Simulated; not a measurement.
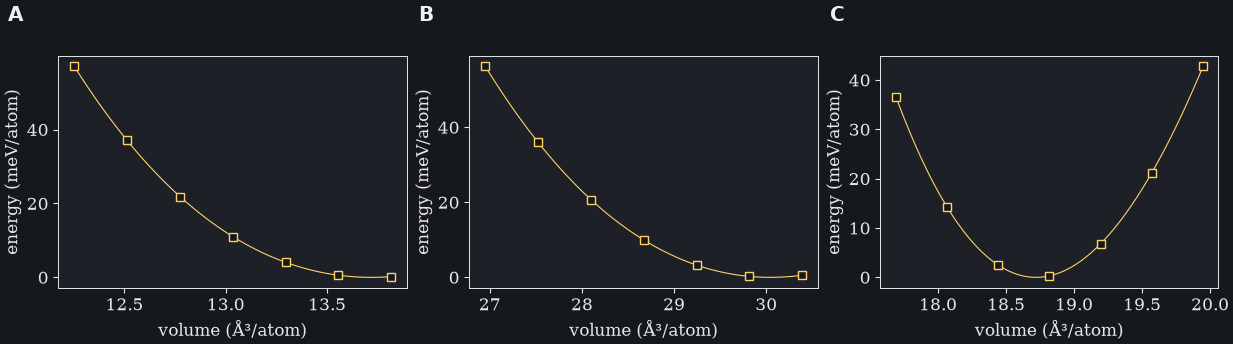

Each panel shows the energy against volume for one of these solids: CdF₂, Fm-3m (No. 225); PbSe, Fm-3m (No. 225); Ta, P6_3/mmc (No. 194).

Computed with an electronic-structure code: all-electron LAPW DFT, no spin polarisation; energies at scaled volumes of the given cell, shape and fractions fixed, counted from the fit's minimum, third-order Birch-Murnaghan fit. Level: PBE.

> Which panel belongs to which solid?

A is CdF₂ (energy from 0.20 meV/atom to 57.09 meV/atom, V0 13.72 Å³/atom, B0 93.8 GPa); B is PbSe (energy from 0.26 meV/atom to 56.22 meV/atom, V0 30.04 Å³/atom, B0 46.9 GPa); C is Ta (energy from 0.30 meV/atom to 42.76 meV/atom, V0 18.72 Å³/atom, B0 189 GPa).

For PbSe, limits of the calculation: spin-orbit coupling left out, heavy elements.

For Ta, limits of the calculation: the atomic fractions, and in a volume scan the shape, are frozen while scaling, which makes layered, chain and framework solids too stiff.

Cost: 3 timed runs behind this (PBE equation of state; inputs of 2 to 3 atoms) took 43 s to 3 min of wall time each, on 1 to 2 threads of various Arm Neoverse and Intel Xeon processors. The hosts were shared, and the program was a development build.
